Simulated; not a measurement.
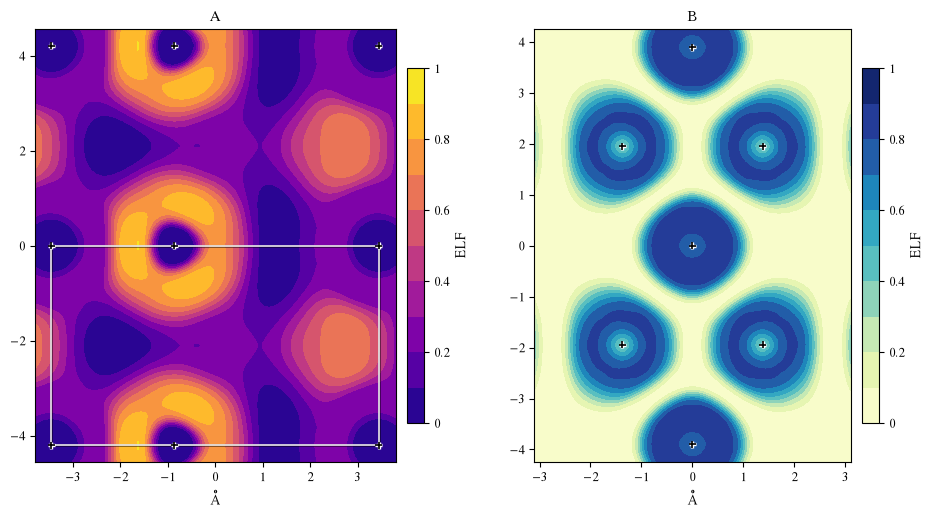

The electron localisation function of 2 systems, each on a plane through atoms (crosses mark nuclei in the plane).

Method: DFT PBE, scalar-relativistic, plane waves, PAW.

System 1: CaF2, the (101) plane of the conventional cell. Space group Fm-3m.

System 2: InP, the (11̄0) plane of the conventional cell. Space group P6₃mc; a cell that goes back to a database of computed crystals (as listed there, or changed since), not necessarily the ambient phase.

```
In P
1.0
     4.20747    0.00000    0.00000
    -2.10374    3.64378    0.00000
     0.00000    0.00000    6.90212
In P
2 2
Direct
  0.66667 0.33333 0.50010
  0.33333 0.66667 0.00010
  0.66667 0.33333 0.87490
  0.33333 0.66667 0.37490
```

**Which map belongs to which system?**

Panel A is system 2, InP: the plane holds In and P. In–P (2.59 Å): the ELF peaks at about 0.90 in the valence shell of P, 0.7 Å from its nucleus, and is about 0.55 at the midpoint. Panel B is system 1, CaF2: the plane holds Ca and F. Ca–F (2.39 Å): the ELF is about 0.05 at the midpoint: a largely ionic contact.

Wall time of the runs: PBE cell relaxation (3 atoms), 2.6 s on 4 threads of Arm Neoverse V1; PBE single point (4 atoms), 12 s on one thread of Arm Neoverse V2. Each time covers all that its run computed. The hosts were shared, so the times are rough. The program was a development build.
